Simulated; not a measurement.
Run report: GaN, geometry relaxation (part 4 of 4)

Continued. System: GaN (22 atoms in the cell). Method: DFT PBEsol, scalar-relativistic, plane waves, PAW, spin-polarised; cutoff 420 eV, 1×1×10 k-mesh, Gaussian smearing of 0.05 eV, collinear spins. The structure derives from a Materials Project entry. It belongs to a series of runs on one base structure; here: wire along [1 1 0], 22 atoms a period.

### Output, continued
```
--- Relaxed structure (20 steps of the walk, 20 accepted, 1 SCFs on fresh bases) ---
  F+E_penalty+E_count = -45337.24138405 eV   max|allowed force component| = 1.522e-2 eV/Å   (the final SCF, on the basis selected at the relaxed cell)
  cell:  # Å, volume = 1048.9806 Å³
    - [17.0, 9.746790867968647e-113, 0.0]
    - [1.1122808402270103e-112, 19.4, 0.0]
    - [0.0, 0.0, 3.1806567664217784]
  atoms:
    - { symbol: Ga, position: [0.5454174554897999, 0.7143691436879567, 0.0] }
    - { symbol: Ga, position: [0.5080701047878032, 0.45182212181903525, 0.0] }
    - { symbol: Ga, position: [0.5301247326953149, 0.315826449790277, 0.0] }
    - { symbol: N, position: [0.5783704879804612, 0.6658806777767052, 0.5] }
    - { symbol: N, position: [0.5174756169282151, 0.3977351000841385, 0.5] }
    - { symbol: Ga, position: [0.48495457771094624, 0.5933843502878287, 0.5] }
    - { symbol: Ga, position: [0.3849785903162844, 0.31480887296782867, 0.5] }
    - { symbol: N, position: [0.27963405945476527, 0.5181454443576243, 0.0] }
    - { symbol: N, position: [0.7058687963311433, 0.5723701725579198, 0.0] }
    - { symbol: N, position: [0.6380906847408115, 0.30904997650995464, 0.0] }
    - { symbol: Ga, position: [0.30778620750584784, 0.5586782316896816, 0.5] }
    - { symbol: Ga, position: [0.6658767674286904, 0.6043356782678496, 0.5] }
    - { symbol: Ga, position: [0.6691279063850369, 0.3510594019392563, 0.5] }
    - { symbol: N, position: [0.4563278700388296, 0.7651010063758249, 0.0] }
    - { symbol: N, position: [0.49298437846765025, 0.5445800073894215, 0.0] }
    - { symbol: N, position: [0.42873047262073605, 0.2827811679670726, 0.0] }
    - { symbol: Ga, position: [0.38749978181664463, 0.6941403909466117, 0.0] }
    - { symbol: Ga, position: [0.28786534443170037, 0.42221195009789125, 0.0] }
    - { symbol: Ga, position: [0.7279501470655357, 0.47808157957084463, 0.0] }
    - { symbol: N, position: [0.37162626229431944, 0.6395054238166998, 0.5] }
    - { symbol: N, position: [0.30025444945446217, 0.3757222185271942, 0.5] }
    - { symbol: N, position: [0.7309853060550028, 0.4304106335723842, 0.5] }
--- Löwdin populations: 22 sites ---
  site symbol       q [e]    m [muB]
     0     Ga     12.2252    -0.0177
     1     Ga     12.2911    -0.0015
     2     Ga     12.1983    -0.0006
     3      N      5.7236    -0.0006
     4      N      5.7496    -0.0008
     5     Ga     12.2854    -0.0033
     6     Ga     12.1525    -0.0004
     7      N      5.7514    -0.0014
     8      N      5.7514    -0.0014
     9      N      5.7422    -0.0005
    10     Ga     12.1692    -0.0027
    11     Ga     12.1688    -0.0027
    12     Ga     12.1553    -0.0004
    13      N      5.6123     0.2585
    14      N      5.7359    -0.0022
    15      N      5.7418    -0.0005
    16     Ga     12.2265    -0.0177
    17     Ga     12.1743    -0.0008
    18     Ga     12.1769    -0.0008
    19      N      5.7237    -0.0006
    20      N      5.7599    -0.0004
    21      N      5.7600    -0.0004
  spilling = 0.003660 (of n_electrons = 198.000000)
```

### File populations.tsv
```
# site	symbol	l	j	q_up	q_dn
# orbitals = lowdin
# n_electrons = 198.000000
# spilling = 0.003660
0	Ga	0_4S	-	0.456109	0.461519
0	Ga	1_4P	-	0.661824	0.675306
0	Ga	2_3D	-	4.985811	4.984625
1	Ga	0_4S	-	0.443315	0.444425
1	Ga	1_4P	-	0.716131	0.716555
1	Ga	2_3D	-	4.985326	4.985339
2	Ga	0_4S	-	0.446905	0.447358
2	Ga	1_4P	-	0.667205	0.667374
2	Ga	2_3D	-	4.984720	4.984744
3	N	0_2S	-	0.733027	0.737029
3	N	1_2P	-	2.128493	2.125085
4	N	0_2S	-	0.748015	0.748252
4	N	1_2P	-	2.126383	2.126988
5	Ga	0_4S	-	0.424007	0.425923
5	Ga	1_4P	-	0.730083	0.731402
5	Ga	2_3D	-	4.986980	4.987024
6	Ga	0_4S	-	0.430390	0.430604
6	Ga	1_4P	-	0.659903	0.660049
6	Ga	2_3D	-	4.985789	4.985795
7	N	0_2S	-	0.709933	0.710515
7	N	1_2P	-	2.165062	2.165863
8	N	0_2S	-	0.710083	0.710662
8	N	1_2P	-	2.164912	2.165716
9	N	0_2S	-	0.721163	0.721302
9	N	1_2P	-	2.149640	2.150050
10	Ga	0_4S	-	0.443886	0.445273
10	Ga	1_4P	-	0.654184	0.655500
10	Ga	2_3D	-	4.985165	4.985164
11	Ga	0_4S	-	0.443956	0.445340
11	Ga	1_4P	-	0.653935	0.655251
11	Ga	2_3D	-	4.985165	4.985164
12	Ga	0_4S	-	0.430216	0.430426
12	Ga	1_4P	-	0.661383	0.661528
12	Ga	2_3D	-	4.985859	4.985866
13	N	0_2S	-	0.789819	0.784640
13	N	1_2P	-	2.145580	1.892275
14	N	0_2S	-	0.697785	0.698870
14	N	1_2P	-	2.169103	2.170169
15	N	0_2S	-	0.720484	0.720625
15	N	1_2P	-	2.150155	2.150544
16	Ga	0_4S	-	0.456112	0.461514
16	Ga	1_4P	-	0.662486	0.676003
16	Ga	2_3D	-	4.985799	4.984614
17	Ga	0_4S	-	0.438521	0.438967
17	Ga	1_4P	-	0.663678	0.663996
17	Ga	2_3D	-	4.984577	4.984587
18	Ga	0_4S	-	0.438743	0.439188
18	Ga	1_4P	-	0.664725	0.665043
18	Ga	2_3D	-	4.984581	4.984591
19	N	0_2S	-	0.732985	0.736986
19	N	1_2P	-	2.128552	2.125152
20	N	0_2S	-	0.709198	0.709373
20	N	1_2P	-	2.170549	2.170758
21	N	0_2S	-	0.709315	0.709490
21	N	1_2P	-	2.170508	2.170719
```

### Trajectory as extended XYZ (Å, eV, eV/Å), 5 of the 21 frames kept, from step=1 to step=21
```
22
Lattice="17.0000 0.0000 0.0000 0.0000 19.4000 0.0000 0.0000 0.0000 3.1807" Properties=species:S:1:pos:R:3:forces:R:3 step=1 energy=-45332.37379 pressure_GPa=-1.15
Ga    9.2952   13.6360    0.0000   -2.6291   0.4701   0.0000
Ga    9.2952    9.1377    0.0000   -0.6038  -1.0072   0.0000
Ga    9.2952    4.6395    0.0000   -0.0070   1.6452   0.0000
N     9.2952   12.5114    1.5904    1.3784   0.5143   0.0000
N     9.2952    8.0132    1.5904    0.1579   1.0392   0.0000
Ga    7.7048   11.3868    1.5904   -0.1955  -0.8828   0.0000
Ga    7.7048    6.8886    1.5904   -1.4331  -0.7409   0.0000
N     4.5241   10.2623    0.0000   -0.6975   2.4116   0.0000
N    10.8855   10.2623    0.0000    0.9167   1.5686   0.0000
N    10.8855    5.7640    0.0000   -1.2028  -0.0074   0.0000
Ga    4.5241   11.3868    1.5904    0.8454  -3.4300   0.0000
Ga   10.8855   11.3868    1.5904   -0.6519  -0.5242   0.0000
Ga   10.8855    6.8886    1.5904    0.8402  -0.9308   0.0000
N     7.7048   14.7605    0.0000    0.0752  -0.9516   0.0000
N     7.7048   10.2623    0.0000    0.7667   1.0896   0.0000
N     7.7048    5.7640    0.0000    1.3572  -0.2747   0.0000
Ga    6.1145   13.6360    0.0000    2.9632   0.1844   0.0000
Ga    6.1145    9.1377    0.0000   -1.4110  -1.5944   0.0000
Ga   12.4759    9.1377    0.0000   -0.8528  -3.2764   0.0000
N     6.1145   12.5114    1.5904   -1.4488   1.4282   0.0000
N     6.1145    8.0132    1.5904    1.1662   1.0169   0.0000
N    12.4759    8.0132    1.5904    0.6663   2.2522   0.0000
22
Lattice="17.0000 0.0000 0.0000 0.0000 19.4000 0.0000 0.0000 0.0000 3.2374" Properties=species:S:1:pos:R:3:forces:R:3 step=6 energy=-45336.64633 pressure_GPa=-0.05
Ga    9.1013   13.5720    0.0000   -0.2019   0.1183   0.0000
Ga    9.1702    8.9968    0.0000   -0.1655   0.1174   0.0000
Ga    9.2973    5.3299    0.0000   -0.0369   0.2874   0.0000
N     9.5389   12.6278    1.6187    0.0186  -0.1063   0.0000
N     9.3372    8.0040    1.6187    0.0624  -0.0855   0.0000
Ga    7.6957   11.3393    1.6187   -0.0152  -0.0211   0.0000
Ga    7.4449    6.8569    1.6187   -0.0537   0.0309   0.0000
N     4.4221   10.3114    0.0000   -0.0373   0.0039   0.0000
N    11.1232   10.3584    0.0000    0.0080   0.0336   0.0000
N    11.0294    5.8063    0.0000   -0.1766  -0.1468   0.0000
Ga    4.6847   11.1165    1.6187    0.0753   0.0352   0.0000
Ga   10.7360   11.1914    1.6187    0.0364   0.0728   0.0000
Ga   11.0944    6.8588    1.6187    0.1115   0.0089   0.0000
N     7.7306   14.7499    0.0000   -0.0078  -0.0451   0.0000
N     7.7925   10.3666    0.0000    0.1054   0.0106   0.0000
N     7.5736    5.8072    0.0000    0.2042  -0.1679   0.0000
Ga    6.3950   13.5218    0.0000    0.2377   0.1723   0.0000
Ga    5.7747    8.9371    0.0000   -0.0758  -0.0673   0.0000
Ga   12.3786    8.8978    0.0000   -0.0238  -0.0232   0.0000
N     5.9975   12.5556    1.6187   -0.0994  -0.1255   0.0000
N     6.0835    8.1146    1.6187    0.0489  -0.0224   0.0000
N    12.5984    8.0799    1.6187   -0.0147  -0.0801   0.0000
22
Lattice="17.0000 0.0000 0.0000 0.0000 19.4000 0.0000 0.0000 0.0000 3.1939" Properties=species:S:1:pos:R:3:forces:R:3 step=11 energy=-45337.06771 pressure_GPa=-0.08
Ga    9.1931   13.6539    0.0000    0.0124   0.0184   0.0000
Ga    8.7830    8.6736    0.0000   -0.1365   0.4186   0.0000
Ga    9.1846    5.9236    0.0000   -0.1409   0.0354   0.0000
N     9.6301   12.6458    1.5969    0.0798   0.0155   0.0000
N     9.1413    7.6918    1.5969   -0.0258  -0.0750   0.0000
Ga    7.9764   11.3356    1.5969   -0.0787  -0.0286   0.0000
Ga    6.8156    6.4282    1.5969    0.0261  -0.2725   0.0000
N     4.4194   10.3307    0.0000    0.0645  -0.0346   0.0000
N    11.8664   10.9300    0.0000   -0.1723  -0.1402   0.0000
N    10.9958    5.8169    0.0000   -0.0541   0.1119   0.0000
Ga    4.9012   11.1128    1.5969    0.0351   0.0115   0.0000
Ga   11.1275   11.4734    1.5969    0.1376   0.0938   0.0000
Ga   11.3667    6.7612    1.5969    0.2128  -0.1132   0.0000
N     7.8164   14.8258    0.0000   -0.0014  -0.0755   0.0000
N     7.9927   10.3531    0.0000    0.1342  -0.1168   0.0000
N     7.3847    5.6059    0.0000    0.0002   0.1965   0.0000
Ga    6.5350   13.5450    0.0000    0.0500   0.0961   0.0000
Ga    5.1772    8.6208    0.0000   -0.0416  -0.0821   0.0000
Ga   12.4024    9.1317    0.0000    0.1204   0.0283   0.0000
N     6.1786   12.5257    1.5969   -0.0060  -0.1490   0.0000
N     5.5737    7.7929    1.5969   -0.1052   0.0010   0.0000
N    12.5381    8.2216    1.5969   -0.1105   0.0605   0.0000
22
Lattice="17.0000 0.0000 0.0000 0.0000 19.4000 0.0000 0.0000 0.0000 3.1830" Properties=species:S:1:pos:R:3:forces:R:3 step=16 energy=-45337.23555 pressure_GPa=-0.00
Ga    9.2653   13.7960    0.0000   -0.0078   0.0100   0.0000
Ga    8.6962    8.7760    0.0000   -0.0074   0.0257   0.0000
Ga    9.0802    6.1414    0.0000   -0.0135  -0.0221   0.0000
N     9.7895   12.8369    1.5915   -0.0152  -0.0158   0.0000
N     8.9128    7.7380    1.5915   -0.0092   0.0013   0.0000
Ga    8.1407   11.4869    1.5915   -0.0071   0.0216   0.0000
Ga    6.6091    6.2167    1.5915   -0.0431  -0.0058   0.0000
N     4.6346   10.1454    0.0000    0.0195   0.0048   0.0000
N    11.9099   10.9757    0.0000   -0.0012   0.0020   0.0000
N    10.9069    5.9380    0.0000    0.0140   0.0084   0.0000
Ga    5.1303   10.9225    1.5915   -0.0230  -0.0004   0.0000
Ga   11.2406   11.6039    1.5915    0.0153   0.0128   0.0000
Ga   11.4551    6.7408    1.5915   -0.0173  -0.0242   0.0000
N     7.7914   14.8413    0.0000    0.0210  -0.0020   0.0000
N     8.2229   10.5329    0.0000    0.0234   0.0040   0.0000
N     7.3293    5.5755    0.0000    0.0324  -0.0096   0.0000
Ga    6.5704   13.5109    0.0000   -0.0206  -0.0134   0.0000
Ga    4.9169    8.2999    0.0000   -0.0029   0.0114   0.0000
Ga   12.4213    9.1800    0.0000   -0.0024  -0.0044   0.0000
N     6.2577   12.4631    1.5915    0.0226  -0.0112   0.0000
N     5.1866    7.4169    1.5915    0.0070  -0.0148   0.0000
N    12.5323    8.2614    1.5915    0.0154   0.0219   0.0000
22
Lattice="17.0000 0.0000 0.0000 0.0000 19.4000 0.0000 0.0000 0.0000 3.1807" Properties=species:S:1:pos:R:3:forces:R:3 step=21 energy=-45337.24138 pressure_GPa=-0.00
Ga    9.2721   13.8588    0.0000    0.0024  -0.0039   0.0000
Ga    8.6372    8.7653    0.0000    0.0057   0.0149   0.0000
Ga    9.0121    6.1270    0.0000    0.0152  -0.0074   0.0000
N     9.8323   12.9181    1.5903    0.0018   0.0068   0.0000
N     8.7971    7.7161    1.5903   -0.0095   0.0032   0.0000
Ga    8.2442   11.5117    1.5903   -0.0058  -0.0077   0.0000
Ga    6.5446    6.1073    1.5903   -0.0060  -0.0029   0.0000
N     4.7538   10.0520    0.0000   -0.0002   0.0055   0.0000
N    11.9998   11.1040    0.0000    0.0042  -0.0066   0.0000
N    10.8475    5.9956    0.0000   -0.0017  -0.0011   0.0000
Ga    5.2324   10.8384    1.5903   -0.0014  -0.0040   0.0000
Ga   11.3199   11.7241    1.5903   -0.0042  -0.0026   0.0000
Ga   11.3752    6.8106    1.5903   -0.0013   0.0111   0.0000
N     7.7576   14.8430    0.0000   -0.0076  -0.0041   0.0000
N     8.3807   10.5649    0.0000   -0.0001  -0.0120   0.0000
N     7.2884    5.4860    0.0000   -0.0105   0.0063   0.0000
Ga    6.5875   13.4663    0.0000    0.0040   0.0054   0.0000
Ga    4.8937    8.1909    0.0000    0.0068  -0.0007   0.0000
Ga   12.3752    9.2748    0.0000    0.0028   0.0050   0.0000
N     6.3176   12.4064    1.5903    0.0027   0.0005   0.0000
N     5.1043    7.2890    1.5903    0.0067  -0.0038   0.0000
N    12.4268    8.3500    1.5903   -0.0042  -0.0019   0.0000
```

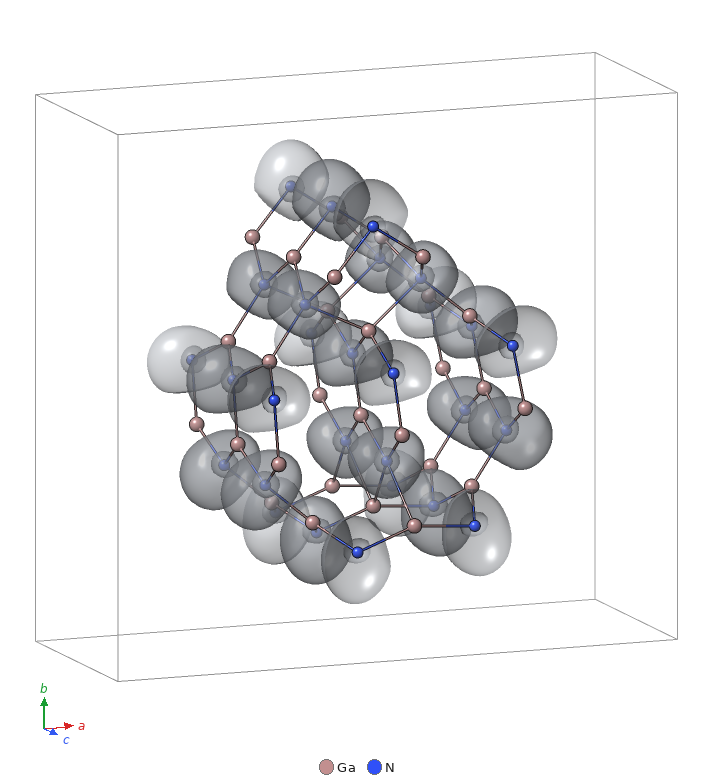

Isosurface of the electron localisation function at 0.6 (grey), seen from the side, at a tilt. Only the valence region is drawn (cores and ρ < 0.01 e/Å³ removed). Sticks mark near contacts. Profiles from the grid: Ga–N (1.81 Å): the ELF is about 0.50 at the midpoint. Ga–N (1.86 Å): the ELF is about 0.50 at the midpoint. In a PAW calculation such maps are meaningful between the atoms, not at the nuclei.

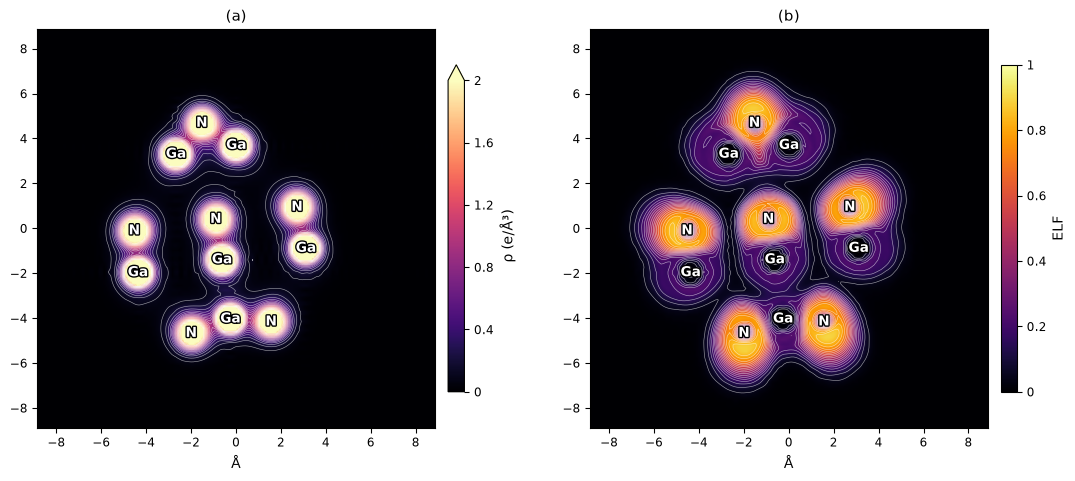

(a) valence electron density; (b) ELF on the (001) plane of the calculation cell, a cut from vacuum to vacuum. Ga–N (1.81 Å): ρ is about 0.98 e/Å³ halfway; the ELF is about 0.50 at the midpoint. Ga–N (1.84 Å): the density is about 0.93 e/Å³ at the midpoint; the ELF is about 0.55 at the midpoint. The density dies away to nearly zero in the vacuum.

The run was set up as follows.

### The input
```yaml
crystal:
  lattice:
    - [17.0, 0.0, 0.0]
    - [0.0, 19.4, 0.0]
    - [0.0, 0.0, 3.1807290385]
  atoms:
    - { symbol: Ga, position: [0.546775427, 0.7028840916, 0.0], spin: 0.3 }
    - { symbol: Ga, position: [0.546775427, 0.4710165583, 0.0], spin: 0.3 }
    - { symbol: Ga, position: [0.546775427, 0.2391490251, 0.0], spin: 0.3 }
    - { symbol: "N", position: [0.546775427, 0.6449172083, 0.5], spin: 0.3 }
    - { symbol: "N", position: [0.546775427, 0.413049675, 0.5], spin: 0.3 }
    - { symbol: Ga, position: [0.453224573, 0.586950325, 0.5], spin: 0.3 }
    - { symbol: Ga, position: [0.453224573, 0.3550827917, 0.5], spin: 0.3 }
    - { symbol: "N", position: [0.2661228648, 0.5289834417, 0.0], spin: 0.3 }
    - { symbol: "N", position: [0.6403262811, 0.5289834417, 0.0], spin: 0.3 }
    - { symbol: "N", position: [0.6403262811, 0.2971159084, 0.0], spin: 0.3 }
    - { symbol: Ga, position: [0.2661228648, 0.586950325, 0.5], spin: 0.3 }
    - { symbol: Ga, position: [0.6403262811, 0.586950325, 0.5], spin: 0.3 }
    - { symbol: Ga, position: [0.6403262811, 0.3550827917, 0.5], spin: 0.3 }
    - { symbol: "N", position: [0.453224573, 0.7608509749, 0.0], spin: 0.3 }
    - { symbol: "N", position: [0.453224573, 0.5289834417, 0.0], spin: 0.3 }
    - { symbol: "N", position: [0.453224573, 0.2971159084, 0.0], spin: 0.3 }
    - { symbol: Ga, position: [0.3596737189, 0.7028840916, 0.0], spin: 0.3 }
    - { symbol: Ga, position: [0.3596737189, 0.4710165583, 0.0], spin: 0.3 }
    - { symbol: Ga, position: [0.7338771352, 0.4710165583, 0.0], spin: 0.3 }
    - { symbol: "N", position: [0.3596737189, 0.6449172083, 0.5], spin: 0.3 }
    - { symbol: "N", position: [0.3596737189, 0.413049675, 0.5], spin: 0.3 }
    - { symbol: "N", position: [0.7338771352, 0.413049675, 0.5], spin: 0.3 }
basis:
  ecutwfc: 420
kpoints:
  mp_grid: { grid: [1, 1, 10] }
hamiltonian:
  xc: pbesol
scf:
  occupations: { method: gaussian, width: 0.05 }
  lower_state_search: "off"
output:
  forces: true
  stress: true
  eigenvalues: true
  populations: true
  write_density: true
  write_potential: true
  elf: true
  volumetric_format: npy
magnetization:
  spin_polarized: true
relax:
  adjacent_minimum: "off"
  f_tol: 0.02
  max_steps: 45
  cell: { fix: [a, b, alpha, beta, gamma], stress_tol: 0.03 }
```

Launch command:
```bash
dft run input.yaml --threads 4 --pin off --max-ram 11264MiB --backend cpu --events-out ev --progress --plain --runs-dir out
```

### Key numbers

- outcome: converged
- electrons treated: 198
- free energy: −45337.2414 eV
- Fermi energy: −0.533 eV
- gap on the k-point mesh: none (metallic)
- net moment of the cell: 0.20 μB
- integrated absolute moment: 0.32 μB
- final volume: 1048.98 Å³
- largest force (length of the vector) at the end: 0.017 eV/Å
- hardware: 4 threads of Intel Xeon (Sapphire Rapids), 32 GiB of memory available, shared host
- wall time: 27 min (CPU time 1.7 h)
- peak memory: 3.4 GiB

The program warns: starting moments were lost or changed; the exchange-correlation potential is rough where the density is thin.
